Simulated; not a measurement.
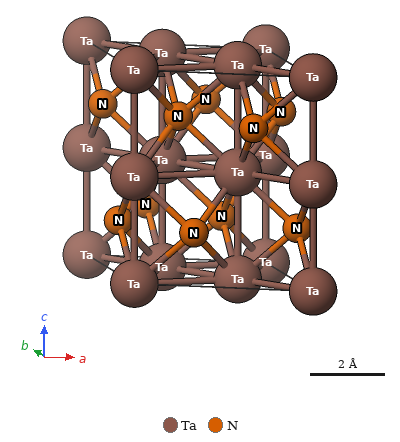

**Figure 1.** The structure as given in the input (ball-and-stick view of the cell of the calculation, seen slightly off an axis).

# Run report: TaN, single-point calculation

The run: single-point calculation of TaN (P6₃/mmc, 12 atoms in the cell). Method and program: DFT PBE, scalar-relativistic, plane waves, PAW, no spin polarisation.

The structure derives from an entry of the Crystallography Open Database. It belongs to a series of runs on one base structure; here: the perfect crystal in a cell of 12 atoms.

**What the program printed**
```
Engine: dft, x86_64-unknown-linux-gnu
Pseudopotentials: kind: paw
Pseudopotential: Ta, paw, valence charge 13, recommended cutoff 420 eV (normal), Ta.paw
Pseudopotential: N, paw, valence charge 5, recommended cutoff 420 eV (normal), N.paw
Functional definition: PBE
  parameter kappa = 0.804
  parameter beta = 0.06672455060314922
  exchange = pbe_x(kappa = kappa, mu = beta*pi^2/3)
  correlation = pbe_c(beta = beta)
Crystal: 12 atoms, lattice volume = 130.767 Å³
Basis set: ecut = 420 eV, 2557 PW (Γ), exchange–correlation on 72×72×80 points (8 copies of the dense FFT grid, shifted against one another)
Bands: 66, of which v1, the nominal top of the filled ones, is band 54 counted from 1 (53 counted from 0)
Symmetry: 72 space group operations
Space group: P63/mmc (ITA 194), of the structure as read, at distance tolerance 5.1e-5 Å
k-points: 21 of 180
Non-local potential: Ta, projectors of the file, l = 0: 3, l = 1: 2, l = 2: 2, l = 3: 1
Non-local potential: N, projectors of the file, l = 0: 2, l = 1: 2, l = 2: 1
PAW form: soft (Blöchl's): semilocal exchange-correlation on the pseudo side does not see the compensation charge
PAW one-centre angular grid: Ta, 590 points (default); XC on 64 Gauss nodes
PAW one-centre angular grid: N, 110 points (default); XC on 64 Gauss nodes
Initial density: superposition of atomic densities (neutral atoms: chi_scale 0, normalization atom), corrected by the library's trained network
Initial wavefunctions: pseudopotential atomic-orbital guess
Functional: x = pbe(κ = 0.804, μ = 0.2195149727645171), c = pbe(β = 0.06672455060314922)
SCF iter   1: F=—  HF=-61908.600212 eV  |F-HF|=—  |Δ(HF+E_count)|=         —  Δρ=7.45e-3  dr2=4.75e-2  ethr=1.77e-3  ⟨swp⟩=5.7  Hψ=5323  notcnv=0  defer=3
preconditioner: auto → Kerker (q_TF=auto, 2.643 Å⁻¹)  [metal: Δε(μ)=0.077 eV  Ē_g=9.308 eV  σ=0.100 eV  W_gap=0.40  n_scr=40 (ndim 8)  ℏωp=25.2 eV  f_vac=0.000  D(μ)=2.17/eV (n_scr^D=8)]
SCF iter   2: F=—  HF=-61908.592989 eV  |F-HF|=—  |Δ(HF+E_count)|=   7.22e-3  Δρ=4.34e-3  dr2=1.89e-2  ethr=4.40e-5  ⟨swp⟩=1.2  Hψ=1600  notcnv=0  defer=6
SCF iter   3: F=—  HF=-61908.589131 eV  |F-HF|=—  |Δ(HF+E_count)|=   3.86e-3  Δρ=1.30e-3  dr2=2.00e-3  ethr=1.75e-5  ⟨swp⟩=2.1  Hψ=1837  notcnv=0  defer=6
SCF iter   4: F=—  HF=-61908.588652 eV  |F-HF|=—  |Δ(HF+E_count)|=   4.80e-4  Δρ=3.87e-4  dr2=1.41e-4  ethr=1.85e-6  ⟨swp⟩=2.0  Hψ=1888  notcnv=0  defer=6
SCF iter   5: F=—  HF=-61908.588655 eV  |F-HF|=—  |Δ(HF+E_count)|=   3.07e-6  Δρ=1.18e-4  dr2=1.42e-5  ethr=1.30e-7  ⟨swp⟩=2.0  Hψ=1863  notcnv=0  defer=6
SCF iter   6: F=—  HF=-61908.588486 eV  |F-HF|=—  |Δ(HF+E_count)|=   1.68e-4  Δρ=1.77e-5  dr2=3.35e-7  ethr=1.32e-8  ⟨swp⟩=2.0  Hψ=1880  notcnv=0  defer=6
SCF iter   7: F=-61908.588487 eV  HF=-61908.588487 eV  |F-HF|=1.51e-9  |Δ(HF+E_count)|=   2.22e-7  Δρ=3.00e-6  dr2=9.27e-9  ethr=9.26e-11  ⟨swp⟩=14.0  Hψ=9300  notcnv=0
SCF 1 converged in 7 iterations: F = -61908.588487 eV  dr2 = 9.27e-9
  greatest PAW one-centre occupation: 0.999 electrons in one spin orbital (limit 2), on the Ta atom at site 5 (counted from 0), in its partial waves of l = 0
```

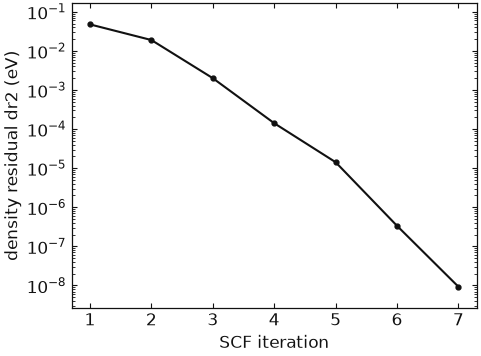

**Figure 2.** Convergence of the self-consistent field: density residual dr2 against the SCF iteration. The residual falls at every step.

```
SCF converged after 7 iterations
Free energy (F): -61908.588487 eV
Harris-Foulkes:  -61908.588487 eV  (|F-HF|=1.51e-9)
Internal energy: -61908.578104 eV  (E = F + TS)
E sigma→0 (E₀):  -61908.583295 eV
Entropy (-TS):   -0.010383 eV (-0.865 meV/atom)
Fermi energy:    19.994340 eV
--- Per-component energies (eV) ---
  E_band       = -329.683393
  E_kinetic    = 2994.620999
  E_local      = -3646.185238  (includes V_loc(G=0)·N_el)
  E_nonlocal   = 359.905296
  E_hartree    = 1225.198333
  E_xc         = -1678.600846
  E_vxc        = -1692.873934  (∫ρ·V_xc dr)
  E_paw        = -51145.028979  (= ΣΔE_a)
  E_vpaw       = -795.550985  (= ΣTr[D̂ρ^β])
  E_aug_tail   = 0.001272  (compensation charges beyond the density's cutoff)
  E_ewald      = -10018.488940
  E_smearing   = -0.010383  (= −TS)
  E_closure    = 0.000000  (closes the sum)
  Σ components = -61908.588487   (vs F -61908.588487, Δ=0.00e0)
--- Forces (eV/Å), atoms counted from 1 ---
  atom   1  Ta    -0.00000000    -0.00000000    -0.00000000
  atom   2  Ta     0.00000000    -0.00000000     0.00000000
  atom   3  Ta     0.00000000     0.00000000     0.00000000
  atom   4  Ta    -0.00000000     0.00000000     0.00000000
  atom   5  Ta    -0.00000000    -0.00000000    -0.00000000
  atom   6  Ta     0.00000000    -0.00000000     0.00000000
  atom   7  N      0.00000000     0.00000000    -0.00000000
  atom   8  N     -0.00000000     0.00000000     0.00000000
  atom   9  N     -0.00000000     0.00000000    -0.00000000
  atom  10  N     -0.00000000    -0.00000000     0.00000000
  atom  11  N      0.00000000    -0.00000000    -0.00000000
  atom  12  N     -0.00000000    -0.00000000     0.00000000
  max |Σ_I F_I| component: 4.24e-18 eV/Å
--- Stress (GPa, compression-positive) ---
        0.155325       0.000000       0.000000
        0.000000       0.155325       0.000000
        0.000000       0.000000      -0.267849
  P = ⅓ Tr σ = 0.0143 GPa (0.143 kbar)
--- Band table (eV; the first three rows and the last of 21) ---
  k-point 0: bands = ["-48.4487", "-48.4120", "-48.3545", "-48.3545", "-48.3201", "-48.3201", "-15.5549", "-15.2991", "-15.2991", "-15.2991", "-15.2991", "-15.2501", "-15.2501", "-15.1848", "-15.1848", "-15.1848", "-15.1848", "-14.8023", "-14.6255", "-14.6255", "-14.5380", "-14.5380", "-14.4773", "-14.4773", "2.4691", "4.7586", "4.7586", "4.7586", "4.7586", "4.8240", "10.7673", "12.7027", "12.7027", "13.1376", "13.1376", "13.1376", "13.1376", "14.0805", "14.0805", "14.0805", "14.0805", "15.1962", "15.1962", "15.7153", "16.1501", "16.1501", "16.5078", "18.0189", "18.0189", "19.7917", "19.7917", "20.2173", "20.2173", "20.2173", "20.2173", "20.5814", "20.5814", "20.9672", "20.9672", "20.9672", "20.9672", "22.0382", "22.0382", "22.3253", "23.1322", "23.9667"]
  k-point 1: bands = ["-48.4452", "-48.4155", "-48.3512", "-48.3512", "-48.3234", "-48.3234", "-15.4871", "-15.2885", "-15.2885", "-15.2885", "-15.2885", "-15.1957", "-15.1957", "-15.1957", "-15.1957", "-15.1930", "-15.1930", "-14.8787", "-14.6878", "-14.6878", "-14.5323", "-14.5323", "-14.4831", "-14.4831", "2.6565", "4.5328", "4.7698", "4.7698", "4.7698", "4.7698", "11.1794", "12.9976", "12.9976", "13.0416", "13.0416", "13.0416", "13.0416", "14.1463", "14.1463", "14.1463", "14.1463", "14.8162", "15.3557", "15.3557", "15.7774", "15.7774", "17.3337", "17.4395", "17.4395", "19.8999", "19.8999", "19.8999", "19.8999", "20.3529", "20.3529", "20.6896", "20.6896", "21.5381", "21.5381", "21.5381", "21.5381", "21.6166", "22.2169", "22.2169", "23.5616", "23.8817"]
  k-point 2: bands = ["-48.4361", "-48.4247", "-48.3426", "-48.3426", "-48.3320", "-48.3320", "-15.3060", "-15.2614", "-15.2614", "-15.2614", "-15.2614", "-15.2233", "-15.2233", "-15.2233", "-15.2233", "-15.0739", "-15.0410", "-15.0410", "-14.8482", "-14.8482", "-14.5172", "-14.5172", "-14.4984", "-14.4984", "3.1692", "3.8705", "4.7881", "4.7881", "4.7881", "4.7881", "12.2038", "12.9065", "12.9065", "12.9065", "12.9065", "13.5025", "13.7981", "13.7981", "14.2341", "14.2341", "14.2341", "14.2341", "14.8546", "14.8546", "15.8212", "15.8212", "16.5511", "16.5511", "18.6016", "19.6257", "19.6257", "19.6257", "19.6257", "20.1227", "20.9281", "20.9281", "20.9497", "20.9497", "22.4629", "22.4629", "22.4629", "22.4629", "22.7491", "22.7491", "23.5902", "23.5902"]
  k-point 20: bands = ["-48.3739", "-48.3739", "-48.3739", "-48.3631", "-48.3631", "-48.3631", "-15.3293", "-15.3293", "-15.3293", "-15.2931", "-15.2931", "-15.2931", "-15.1257", "-15.1257", "-15.1257", "-14.9222", "-14.9222", "-14.9222", "-14.6987", "-14.6987", "-14.6987", "-14.6764", "-14.6764", "-14.6764", "4.2223", "4.2223", "4.2223", "4.4743", "4.4743", "4.4743", "12.4070", "12.4070", "12.4070", "12.7782", "12.7782", "12.7782", "14.5330", "14.5330", "14.5330", "15.0316", "15.0316", "15.0316", "15.5549", "15.5549", "15.5549", "16.2018", "16.2018", "16.2018", "17.5471", "17.5471", "17.5471", "18.1783", "18.1783", "18.1783", "22.0272", "22.0272", "22.0272", "22.3792", "22.3792", "22.3792", "22.9478", "22.9478", "22.9478", "23.1837", "23.1837", "23.1837"]
```

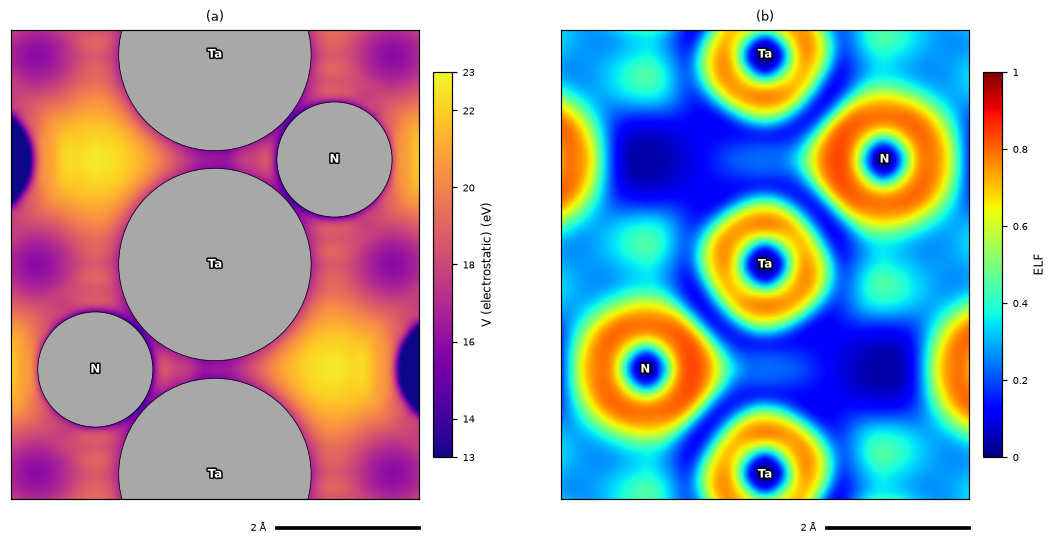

**Figure 3.** (a) electrostatic potential energy of an electron; (b) ELF on the (100) plane of the calculation cell. Grey discs, where drawn, cover atomic cores. Ta–N (2.24 Å): the ELF is about 0.15 at the midpoint; no shared pair; the contact is polar. Ta–Ta (2.96 Å): the ELF is about 0.25 at the midpoint; no shared electron pair. The strong features right at Ta lie inside the PAW spheres (semicore, d or f shells) and say nothing about bonding. Outside the cores the potential energy rises away from the atoms and is highest about 1.7 Å from the nearest atoms; outside the discs it spans about 9 eV, and its zero is arbitrary. The fields are those of the smooth PAW valence density.

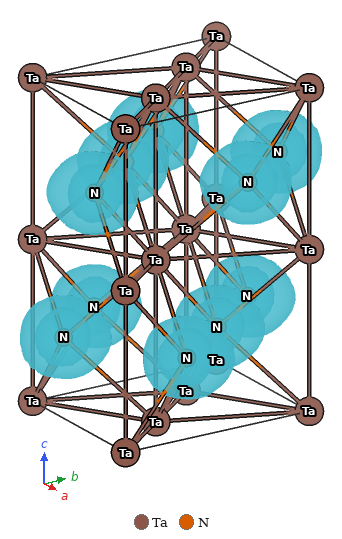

**Figure 4.** Isosurface of the electron localisation function at 0.75 (cyan), seen slightly off an axis. Only the valence region is drawn (cores and ρ < 0.01 e/Å³ removed). Sticks mark near contacts. The outline is the calculation cell. Along the contacts the grid gives the following. Ta–N (2.24 Å): the ELF is about 0.15 at the midpoint; no shared pair; the contact is polar. Ta–Ta (2.92 Å): the ELF is about 0.25 at the midpoint (no shared electron pair).

This output came from the following input.

**Input file**
```yaml
crystal:
  lattice:
    - [4.3756519375, -2.526283824, 0.0]
    - [0.0, 5.052567648, 0.0]
    - [0.0, 0.0, 5.9148455123]
  atoms:
    - { symbol: Ta, position: [0.6666666667, 0.3333333333, 0.0] }
    - { symbol: Ta, position: [0.3333333333, 0.6666666667, 0.0] }
    - { symbol: Ta, position: [0.0, 0.0, 0.0] }
    - { symbol: Ta, position: [0.6666666667, 0.3333333333, 0.5] }
    - { symbol: Ta, position: [0.3333333333, 0.6666666667, 0.5] }
    - { symbol: Ta, position: [0.0, 0.0, 0.5] }
    - { symbol: "N", position: [0.0, 0.3333333333, 0.25] }
    - { symbol: "N", position: [0.6666666667, 0.6666666667, 0.25] }
    - { symbol: "N", position: [0.3333333333, 1.0, 0.25] }
    - { symbol: "N", position: [0.3333333333, 0.3333333333, 0.75] }
    - { symbol: "N", position: [0.0, 0.6666666667, 0.75] }
    - { symbol: "N", position: [0.6666666667, 1.0, 0.75] }
basis:
  ecutwfc: 420
  xc_grid: 2
kpoints:
  mp_grid: { grid: [6, 6, 5], shift: [0.0, 0.0, 0.0] }
hamiltonian:
  xc: pbe
scf:
  occupations: { method: gaussian, width: 0.1 }
output:
  forces: true
  stress: true
  eigenvalues: true
  write_density: true
  write_potential: true
  elf: true
  volumetric_format: npy
```

Launch command:
```bash
dft run input.yaml --threads 4 --pin off --max-ram 10240MiB --backend cpu --events-out ev --progress --plain --runs-dir out
```

**Key numbers**

- outcome: converged
- space group (tolerance 0.01 Å): P6₃/mmc (194)
- electrons treated: 108
- free energy: −61908.5885 eV
- Fermi energy: 19.994 eV
- gap on the k-point mesh: none (metallic)
- pressure: 0.01 GPa
- largest force (length of the vector): under 0.001 eV/Å
- hardware: 4 threads of AMD EPYC (Zen 3), 189 GiB of memory available, shared host
- wall time: 17 s (CPU time 30 s)
- peak memory: 0.6 GiB

**Notes**

Spin–orbit coupling is left out, which matters for Ta.
